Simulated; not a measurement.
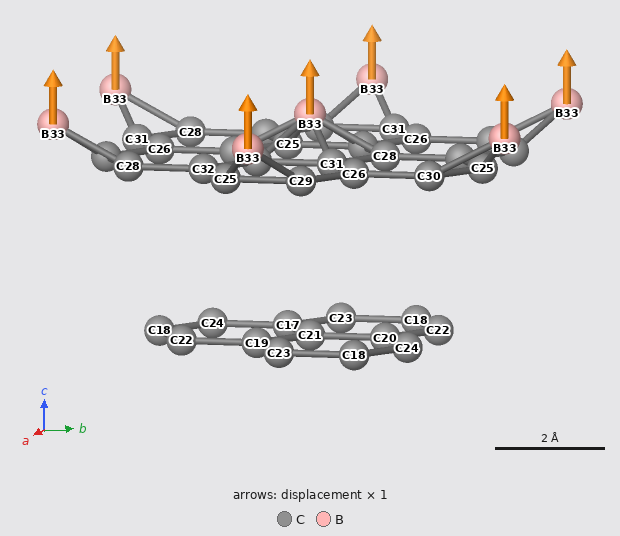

This is a constrained relaxation of a slab of composition BC32 (cut from the P6_3/mmc phase). The starting structure is drawn; orange arrows show the displacements, at their true length.

A ball-and-stick model of the atoms within 5.0 Å of the atom that moves most (axes of the 2 × 1 repeat of the cell, outlined in the plane, without the vacuum (origin shifted)), seen slightly off an axis.

Case: B put at a hollow C-C site. The slab is the (0 0 1) face of C with B on it. 16 atoms are held fixed.

The calculation used DFT PBE+D3(BJ), scalar-relativistic, plane waves, PAW.

Input file:
```yaml
crystal:
  lattice:
    - [4.9299593294, 0.0, 0.0]
    - [-2.4649796647, 4.2694700189, 0.0]
    - [0.0, 0.0, 29.1076490176]
  atoms:
    - { symbol: C, position: [0.0, 0.0, 0.2920194699] }
    - { symbol: C, position: [0.0, 0.5, 0.2920194699] }
    - { symbol: C, position: [0.5, 0.0, 0.2920194699] }
    - { symbol: C, position: [0.5, 0.5, 0.2920194699] }
    - { symbol: C, position: [0.3333333333, 0.1666666667, 0.2920194618] }
    - { symbol: C, position: [0.3333333333, 0.6666666667, 0.2920194618] }
    - { symbol: C, position: [0.8333333333, 0.1666666667, 0.2920194618] }
    - { symbol: C, position: [0.8333333333, 0.6666666667, 0.2920194618] }
    - { symbol: C, position: [0.0, 0.0, 0.4077696722] }
    - { symbol: C, position: [0.0, 0.5, 0.4077696722] }
    - { symbol: C, position: [0.5, 0.0, 0.4077696722] }
    - { symbol: C, position: [0.5, 0.5, 0.4077696722] }
    - { symbol: C, position: [0.1666666667, 0.3333333333, 0.4077696641] }
    - { symbol: C, position: [0.1666666667, 0.8333333333, 0.4077696641] }
    - { symbol: C, position: [0.6666666667, 0.3333333333, 0.4077696641] }
    - { symbol: C, position: [0.6666666667, 0.8333333333, 0.4077696641] }
    - { symbol: C, position: [0.0, 0.0, 0.5235198743] }
    - { symbol: C, position: [0.0, 0.5, 0.5235198743] }
    - { symbol: C, position: [0.5, 0.0, 0.5235198743] }
    - { symbol: C, position: [0.5, 0.5, 0.5235198743] }
    - { symbol: C, position: [0.3333333333, 0.1666666667, 0.5235198662] }
    - { symbol: C, position: [0.3333333333, 0.6666666667, 0.5235198662] }
    - { symbol: C, position: [0.8333333333, 0.1666666667, 0.5235198662] }
    - { symbol: C, position: [0.8333333333, 0.6666666667, 0.5235198662] }
    - { symbol: C, position: [0.0, 0.0, 0.6392700766] }
    - { symbol: C, position: [0.0, 0.5, 0.6392700766] }
    - { symbol: C, position: [0.5, 0.0, 0.6392700766] }
    - { symbol: C, position: [0.5, 0.5, 0.6392700766] }
    - { symbol: C, position: [0.1666666667, 0.3333333333, 0.6392700685] }
    - { symbol: C, position: [0.1666666667, 0.8333333333, 0.6392700685] }
    - { symbol: C, position: [0.6666666667, 0.3333333333, 0.6392700685] }
    - { symbol: C, position: [0.6666666667, 0.8333333333, 0.6392700685] }
    - { symbol: B, position: [0.3333333333, 0.1666666667, 0.6646929474] }
basis:
  ecutwfc: 420
kpoints:
  mp_grid: { grid: [6, 6, 1] }
hamiltonian:
  xc: pbe
  dispersion: d3bj
scf:
  occupations: { method: gaussian, width: 0.1 }
output:
  forces: true
  eigenvalues: true
  write_density: true
  write_potential: true
  elf: true
  volumetric_format: npy
relax:
  adjacent_minimum: "off"
  f_tol: 0.03
  max_steps: 70
  constraints: [{ sites: [0, 1, 2, 3, 4, 5, 6, 7, 8, 9, 10, 11, 12, 13, 14, 15] }]
efield:
  axis: 3
  dipole_correction: true
  ramp_width: 0.04
```

Run as
```bash
dft run input.yaml --threads 4 --pin off --max-ram 10240MiB --backend cpu --events-out ev --progress --plain --runs-dir out
```

**Atoms of which element are displaced furthest, and by how much?**

Boron: up to 1.02 Å, against 0.03 Å for carbon.

**What did the optimiser do to the structure, and how much energy did it gain?**

The energy falls by 3.859 eV per cell of the calculation in 8 geometry steps. The largest force component goes from 7.6 to 0.003 eV/Å. B33 moves most: 1.02 Å along the normal (+c). Largest moves by element: B 1.02 Å, C 0.03 Å. The cell doesn't change. Near-neighbour distances that change, for instance: C25–B33 1.604 → 2.290 Å, C25–C29 1.423 → 1.429 Å.

Limits of the set-up: the periodic images lie only 4.9 Å apart, so the values are limited by the cell's size.

Run time: the PBE+D3(BJ) relaxation behind this (33 atoms in its input) took 38 s of wall time on 4 threads of AMD EPYC 9R45 (Zen 5), with a peak memory of 1.6 GiB. The host was shared with other jobs. The program was a development build.
